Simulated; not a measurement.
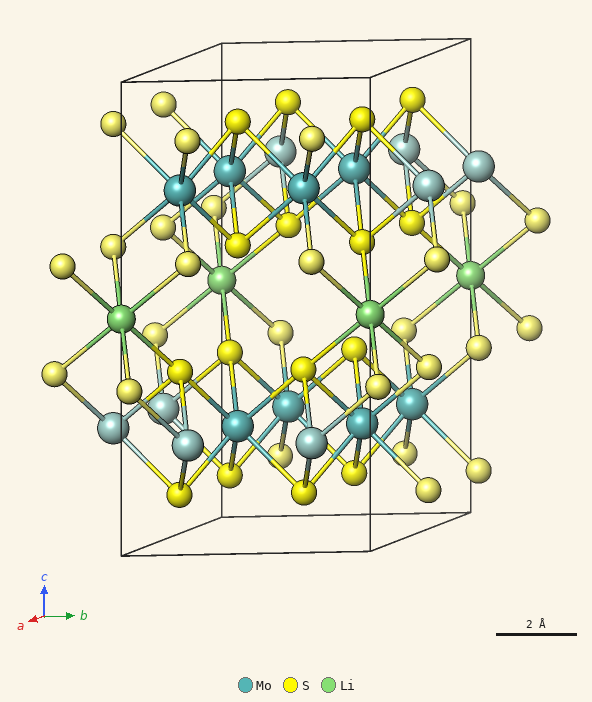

The input geometry (ball-and-stick view of the cell of the calculation, seen slightly off an axis; neighbours outside the cell are drawn fainter). An atom can appear more than once, as a periodic image. Near neighbours in the periodic cell (some may lie outside the picture): Mo has 6 S at 2.39 to 2.41 Å; S has 1 Li at 2.39 Å and 3 Mo at 2.39 to 2.41 Å; S has 3 Mo at 2.40 to 2.41 Å; Li has 6 S at 2.39 Å.

## Run report: LiMo8S16, single-point calculation (part 1 of 2)

System: LiMo8S16 (defect cell, 25 atoms in the cell).
Method: DFT, PBE, dispersion d3bj, plane waves, PAW, spin-polarised.

The structure derives from a Materials Project entry.

## Input
```yaml
crystal:
  lattice:
    - [3.1493193302, -5.4547810892, 0.0]
    - [-6.2986386604, 0.0, 0.0]
    - [0.0, 0.0, -12.0936434512]
  atoms:
    - { symbol: Mo, position: [0.3350705383, 0.1675352691, 0.7560558744] }
    - { symbol: Mo, position: [0.8324647309, 0.1675352691, 0.7560558744] }
    - { symbol: Mo, position: [0.3333333333, 0.6666666667, 0.7564668181] }
    - { symbol: Mo, position: [0.8324647309, 0.6649294617, 0.7560558744] }
    - { symbol: Mo, position: [0.1675352691, 0.3350705383, 0.2439441256] }
    - { symbol: Mo, position: [0.6666666667, 0.3333333333, 0.2435331819] }
    - { symbol: Mo, position: [0.1675352691, 0.8324647309, 0.2439441256] }
    - { symbol: Mo, position: [0.6649294617, 0.8324647309, 0.2439441256] }
    - { symbol: S, position: [0.1681755095, 0.336351019, 0.6266333375], spin: 0.143 }
    - { symbol: S, position: [0.6666666667, 0.3333333333, 0.6250804313] }
    - { symbol: S, position: [0.1681755095, 0.8318244905, 0.6266333375], spin: 0.143 }
    - { symbol: S, position: [0.663648981, 0.8318244905, 0.6266333375], spin: 0.143 }
    - { symbol: S, position: [0.3329327484, 0.1664663742, 0.1138924463] }
    - { symbol: S, position: [0.8335336258, 0.1664663742, 0.1138924463] }
    - { symbol: S, position: [0.3333333333, 0.6666666667, 0.1138544174] }
    - { symbol: S, position: [0.8335336258, 0.6670672516, 0.1138924463] }
    - { symbol: S, position: [0.1664663742, 0.3329327484, 0.8861075537] }
    - { symbol: S, position: [0.6666666667, 0.3333333333, 0.8861455826] }
    - { symbol: S, position: [0.1664663742, 0.8335336258, 0.8861075537] }
    - { symbol: S, position: [0.6670672516, 0.8335336258, 0.8861075537] }
    - { symbol: S, position: [0.336351019, 0.1681755095, 0.3733666625], spin: 0.143 }
    - { symbol: S, position: [0.8318244905, 0.1681755095, 0.3733666625], spin: 0.143 }
    - { symbol: S, position: [0.3333333333, 0.6666666667, 0.3749195687] }
    - { symbol: S, position: [0.8318244905, 0.663648981, 0.3733666625], spin: 0.143 }
    - { symbol: Li, position: [0.0, 0.0, 0.5], spin: 0.143 }
  host:
    lattice:
      - [3.1493193302, 0.0, 0.0]
      - [-1.5746596651, 2.7273905446, 0.0]
      - [0.0, 0.0, 12.0936434512]
    atoms:
      - { symbol: Mo, position: [0.6666666667, 0.3333333333, 0.2498149621] }
      - { symbol: Mo, position: [0.3333333333, 0.6666666667, 0.7501850379] }
      - { symbol: S, position: [0.3333333333, 0.6666666667, 0.3793040023] }
      - { symbol: S, position: [0.6666666667, 0.3333333333, 0.8796733592] }
      - { symbol: S, position: [0.3333333333, 0.6666666667, 0.1203266408] }
      - { symbol: S, position: [0.6666666667, 0.3333333333, 0.6206959977] }
basis:
  ecutwfc: 420
  xc_grid: 2
kpoints:
  mp_grid: { grid: [3, 3, 2], shift: [0.5, 0.5, 0.5] }
hamiltonian:
  xc: pbe
  dispersion: d3bj
scf:
  occupations: { method: gaussian, width: 0.01 }
output:
  forces: true
  eigenvalues: true
magnetization:
  spin_polarized: true
```

Machine: 4 threads of Intel Xeon @ 2.50GHz (Skylake/Cascade Lake), 189 GiB of memory available, shared host.

Run as:
```bash
dft run input.yaml --threads 4 --pin off --max-ram 10240MiB --backend cpu --events-out ev --progress --plain --runs-dir out
```

## Output
```
Warning: crystal.symmetry: narrowed to the stabiliser of the k-point mesh — unitary ops 12 → 4; excluded 8 operations that carry a point of the 3×3×2 mesh (shift [0.5, 0.5, 0.5]) off the mesh (the run samples exactly the mesh kpoints.mp_grid names, as under crystal.symmetry.detect: false, and its converged state has the mesh's symmetry, not the crystal's; ε∞, the Born charges and the force constants of a linear response (`dielectric:` by the response, `phonons.method: dfpt`) are averaged over those of the crystal's operations that the state keeps within a tolerance, where `mesh_tensors`, `unaveraged_element` or `gamma_mean_max_change_ev_ang2` stands beside them; a row that `dielectric.field_direction` solves alone is averaged likewise, with nothing beside; a Γ-centred mesh of equal divisions is mapped onto itself by every operation and keeps the whole group, as does a half-shifted one under kpoints.further_shifts: images)
Engine: dft, x86_64-unknown-linux-gnu
Pseudopotentials: kind: paw
Pseudopotential: Mo, paw, valence charge 14, recommended cutoff 420 eV (normal), Mo.paw
Pseudopotential: S, paw, valence charge 6, recommended cutoff 420 eV (normal), S.paw
Pseudopotential: Li, paw, valence charge 3, recommended cutoff 420 eV (normal), Li.paw
Functional definition: PBE
  parameter kappa = 0.804
  parameter beta = 0.06672455060314922
  exchange = pbe_x(kappa = kappa, mu = beta*pi^2/3)
  correlation = pbe_c(beta = beta)
Crystal: 25 atoms, lattice volume = 415.510 Å³
Basis set: ecut = 420 eV, 8153 PW (Γ), exchange–correlation on 90×90×162 points (8 copies of the dense FFT grid, shifted against one another)
Bands: 132, of which v1, the nominal top of the filled ones, is band 106 counted from 1 (105 counted from 0)
Symmetry: 4 space group operations
k-points: 6 of 18
Non-local potential: Mo, projectors of the file, l = 0: 3, l = 1: 2, l = 2: 2, l = 3: 1
Non-local potential: S, projectors of the file, l = 0: 2, l = 1: 2, l = 2: 2
Non-local potential: Li, projectors of the file, l = 0: 3, l = 1: 2, l = 2: 1
PAW form: soft (Blöchl's): semilocal exchange-correlation on the pseudo side does not see the compensation charge
PAW one-centre angular grid: Mo, 590 points (default); XC on 64 Gauss nodes
PAW one-centre angular grid: S, 110 points (default); XC on 64 Gauss nodes
PAW one-centre angular grid: Li, 110 points (default); XC on 64 Gauss nodes
Initial density: superposition of atomic densities (chi_scale 0.1, normalization cell, long waves kept (reshape's long-wave potential 0.34 eV rms))
Starting moments: Σ|m| = 1.001 μB on 7 of 25 sites
Initial wavefunctions: pseudopotential atomic-orbital guess
Functional: x = pbe(κ = 0.804, μ = 0.2195149727645171), c = pbe(β = 0.06672455060314922)
SCF iter   1: F=—  HF=-54320.505488 eV  |F-HF|=—  |Δ(HF+E_count)|=         —  Δρ=4.28e-2 (↑4.17e-2 ↓4.28e-2)  dr2=4.61e1  dr2_m=2.14e-2  M=0.110 μB ∫|m|=0.137 μB  β_m=0.30  ethr=3.10e-3  ⟨swp⟩=6.0  Hψ=6190  notcnv=0
Mixer restart at iter 1: flushing history
preconditioner: auto → Resta (q_TF=auto, 2.437 Å⁻¹)  ε∞=7.5  [insulator: Δε(μ)=0.054 eV  Ē_g=8.636 eV  σ=0.010 eV  W_gap=0.54  n_scr=110 (ndim 8)  ℏωp=21.9 eV  f_vac=0.000  D(μ)=15.41/eV (n_scr^D=134)  ε∞_Penn≈7.5]
spin=Collinear: Resta preconditioning applied to the charge; magnetization (m = ρ↑ − ρ↓) channel mixes plain (no charge-response kernel on spin).
SCF iter   2: F=—  HF=-54317.834905 eV  |F-HF|=—  |Δ(HF+E_count)|=    2.67e0  Δρ=2.25e-2 (↑2.16e-2 ↓2.25e-2)  dr2=1.11e1  dr2_m=1.09e-2  M=0.107 μB ∫|m|=0.121 μB  β_m=0.42  ethr=3.10e-3  ⟨swp⟩=3.0  Hψ=2977  notcnv=0  defer=216
SCF iter   3: F=—  HF=-54318.039761 eV  |F-HF|=—  |Δ(HF+E_count)|=   2.05e-1  Δρ=8.52e-3 (↑8.25e-3 ↓8.52e-3)  dr2=1.64e0  dr2_m=2.24e-3  M=0.085 μB ∫|m|=0.093 μB  β_m=0.67  ethr=3.10e-3  ⟨swp⟩=2.9  Hψ=2408  notcnv=0  defer=216
SCF iter   4: F=—  HF=-54317.921358 eV  |F-HF|=—  |Δ(HF+E_count)|=   1.18e-1  Δρ=2.79e-3 (↑2.75e-3 ↓2.79e-3)  dr2=2.14e-1  dr2_m=6.62e-5  M=0.059 μB ∫|m|=0.064 μB  β_m=0.69  ethr=7.76e-4  ⟨swp⟩=2.2  Hψ=2303  notcnv=0  defer=236
SCF iter   5: F=—  HF=-54317.910229 eV  |F-HF|=—  |Δ(HF+E_count)|=   1.11e-2  Δρ=2.36e-3 (↑2.33e-3 ↓2.36e-3)  dr2=2.37e-1  dr2_m=8.31e-6  M=0.042 μB ∫|m|=0.047 μB  β_m=0.56  ethr=1.01e-4  ⟨swp⟩=3.2  Hψ=2338  notcnv=0  defer=236
SCF iter   6: F=—  HF=-54317.893959 eV  |F-HF|=—  |Δ(HF+E_count)|=   1.63e-2  Δρ=6.76e-4 (↑6.76e-4 ↓6.76e-4)  dr2=1.70e-2  dr2_m=3.28e-6  M=0.047 μB ∫|m|=0.051 μB  β_m=0.66  ethr=1.01e-4  ⟨swp⟩=3.2  Hψ=1779  notcnv=0  defer=236
SCF iter   7: F=—  HF=-54317.899433 eV  |F-HF|=—  |Δ(HF+E_count)|=   5.47e-3  Δρ=3.18e-4 (↑3.10e-4 ↓3.18e-4)  dr2=3.96e-3  dr2_m=8.77e-7  M=0.042 μB ∫|m|=0.045 μB  β_m=0.75  ethr=8.05e-6  ⟨swp⟩=2.8  Hψ=2171  notcnv=0  defer=236
SCF iter   8: F=—  HF=-54317.900437 eV  |F-HF|=—  |Δ(HF+E_count)|=   1.00e-3  Δρ=4.03e-4 (↑4.03e-4 ↓3.97e-4)  dr2=6.87e-3  dr2_m=5.61e-7  M=0.038 μB ∫|m|=0.041 μB  β_m=0.57  ethr=1.87e-6  ⟨swp⟩=2.5  Hψ=2340  notcnv=0  defer=236
SCF iter   9: F=—  HF=-54317.899985 eV  |F-HF|=—  |Δ(HF+E_count)|=   4.52e-4  Δρ=9.94e-5 (↑9.94e-5 ↓9.14e-5)  dr2=2.47e-4  dr2_m=4.41e-7  M=0.036 μB ∫|m|=0.039 μB  β_m=0.78  ethr=1.87e-6  ⟨swp⟩=2.0  Hψ=2026  notcnv=0  defer=236
SCF iter  10: F=—  HF=-54317.900173 eV  |F-HF|=—  |Δ(HF+E_count)|=   1.88e-4  Δρ=2.72e-5 (↑2.72e-5 ↓2.68e-5)  dr2=2.91e-5  dr2_m=3.24e-7  M=0.033 μB ∫|m|=0.036 μB  β_m=0.89  ethr=1.17e-7  ⟨swp⟩=2.0  Hψ=2270  notcnv=0  defer=236
SCF iter  11: F=—  HF=-54317.900196 eV  |F-HF|=—  |Δ(HF+E_count)|=   2.26e-5  Δρ=1.42e-5 (↑1.42e-5 ↓1.10e-5)  dr2=6.01e-6  dr2_m=2.41e-7  M=0.030 μB ∫|m|=0.033 μB  β_m=0.92  ethr=1.38e-8  ⟨swp⟩=2.0  Hψ=2456  notcnv=0  defer=236
SCF iter  12: F=—  HF=-54317.900198 eV  |F-HF|=—  |Δ(HF+E_count)|=   2.82e-6  Δρ=8.12e-6 (↑7.52e-6 ↓8.12e-6)  dr2=4.51e-7  dr2_m=1.99e-7  M=0.028 μB ∫|m|=0.030 μB  β_m=0.96  ethr=2.85e-9  ⟨swp⟩=2.0  Hψ=2258  notcnv=0  defer=236
SCF iter  13: F=—  HF=-54317.900199 eV  |F-HF|=—  |Δ(HF+E_count)|=   7.94e-7  Δρ=7.29e-6 (↑7.29e-6 ↓5.97e-6)  dr2=2.96e-7  dr2_m=1.46e-7  M=0.025 μB ∫|m|=0.027 μB  β_m=0.98  ethr=2.14e-10  ⟨swp⟩=2.0  Hψ=2744  notcnv=0  defer=236
SCF iter  14: F=—  HF=-54317.900200 eV  |F-HF|=—  |Δ(HF+E_count)|=   3.36e-7  Δρ=5.88e-6 (↑5.11e-6 ↓5.88e-6)  dr2=8.08e-8  dr2_m=1.07e-7  M=0.022 μB ∫|m|=0.023 μB  β_m=0.99  ethr=1.40e-10  ⟨swp⟩=2.0  Hψ=2736  notcnv=0  defer=236
SCF iter  15: F=—  HF=-54317.900200 eV  |F-HF|=—  |Δ(HF+E_count)|=   4.44e-7  Δρ=4.77e-6 (↑3.66e-6 ↓4.77e-6)  dr2=5.70e-8  dr2_m=6.39e-8  M=0.017 μB ∫|m|=0.019 μB  β_m=0.99  ethr=3.83e-11  ⟨swp⟩=2.6  Hψ=2890  notcnv=0  defer=236
SCF iter  16: F=—  HF=-54317.900201 eV  |F-HF|=—  |Δ(HF+E_count)|=   5.98e-7  Δρ=2.83e-6 (↑2.83e-6 ↓2.23e-6)  dr2=1.75e-7  dr2_m=9.65e-9  M=0.007 μB ∫|m|=0.008 μB  β_m=0.95  ethr=2.70e-11  ⟨swp⟩=3.1  Hψ=3843  notcnv=0  defer=236
SCF iter  17: F=—  HF=-54317.900201 eV  |F-HF|=—  |Δ(HF+E_count)|=   8.81e-8  Δρ=1.68e-6 (↑1.52e-6 ↓1.68e-6)  dr2=8.82e-8  dr2_m=1.83e-9  M=0.003 μB ∫|m|=0.003 μB  β_m=0.84  ethr=2.70e-11  ⟨swp⟩=2.6  Hψ=2913  notcnv=0  defer=236
SCF iter  18: F=—  HF=-54317.900201 eV  |F-HF|=—  |Δ(HF+E_count)|=   2.38e-8  Δρ=1.53e-6 (↑1.53e-6 ↓1.44e-6)  dr2=9.33e-8  dr2_m=4.34e-10  M=0.001 μB ∫|m|=0.002 μB  β_m=0.61  ethr=2.70e-11  ⟨swp⟩=9.8  Hψ=8498  notcnv=0
SCF iter  19: F=-54317.900201 eV  HF=-54317.900201 eV  |F-HF|=4.80e-10  |Δ(HF+E_count)|=   5.71e-9  Δρ=3.82e-7 (↑3.82e-7 ↓3.52e-7)  dr2=4.91e-9  dr2_m=1.05e-10  M=0.001 μB ∫|m|=0.001 μB  ethr=2.70e-11  ⟨swp⟩=3.0  Hψ=4054  notcnv=0
SCF 1 converged in 19 iterations: F = -54317.900201 eV  dr2 = 4.91e-9
  greatest PAW one-centre occupation: 1.000 electrons in one spin orbital (limit 2), on the Li atom at site 24 (counted from 0), in its partial waves of l = 0
```

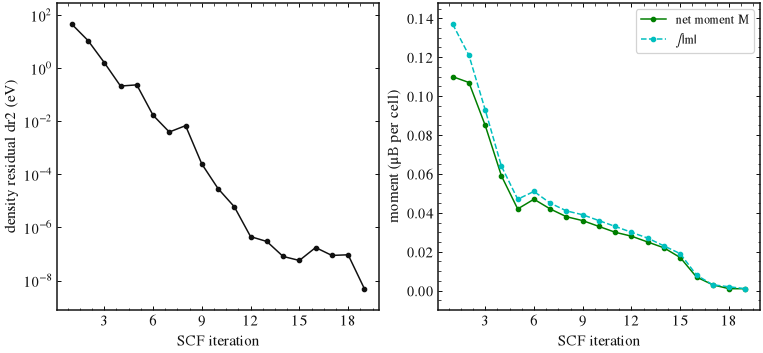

Convergence of the self-consistent field: density residual dr2 and magnetic moment against the SCF iteration. The residual comes down, with one marked jump up, by a factor of about 3, at step 16. The net moment goes from 0.1 to 0.0 μB per cell, and ∫|m| falls to zero.

```
WARN: the starting moments were not kept: the SCF closed with an absolute magnetisation of 7.3e-4 μB, where they sum to 1.001 μB in size (7 sites). That is at most 0.1 of that sum. Measured as dr2_m measures the in/out step, that magnetisation stands 1.5e-8 eV from none, at or under the dr2_threshold of 1.0e-7 eV: it is no larger than a step whose dr2_m would equal this threshold. The system may hold no moment; this SCF shows only that its start led to no more than that. To try another start: raise the starting moments (crystal.atoms[].spin, magnetization.per_species, magnetization.initial_magnetization, or on a non-collinear deck that types none of these the spinor_matrix: blocks that start its atoms; where the total moment is fixed, keep their sum and leave initial_magnetization as it is; typed ones take the place of any that the run laid by itself, positive ones on a crystal's lanthanoids without a Hubbard term where scf.initial_density.shell_occupations: [] is typed) or, if the notice of its spin-set hold's release reads "site moments contracting" or "site moments show no strong build", lengthen the hold (scf.mixing.spin_hold: { on: { confirm: 4 } }). Each may lead to a state that holds a moment. A second SCF, from the converged charge density, with the starting moments and any scf.initial_density.shell_occupations laid on it anew, would have followed, and was not run: the deck does not ask for one (magnetization.retry_lost_moments is false, the default). To let it run, set magnetization.retry_lost_moments: true and run the deck again, where that key's refused combinations let it; where memory then withholds it, that run's warning says so.
SCF converged after 19 iterations
Magnetization: 0.0007 μB (105.5003 up, 105.4997 down)
Absolute magnetization: 0.0007 μB (∫|ρ↑−ρ↓|, with the PAW one-centre terms)
Spin contamination: 0.0000 ħ² per cell (⟨S²⟩ above its minimum at these occupations)
```

Run time: the run behind this (25 atoms in its input) took 49 s of wall time on 4 threads of Intel Xeon at 2.5 GHz (Skylake/Cascade Lake). The machine was shared, so the time is rough. The program was a development build.
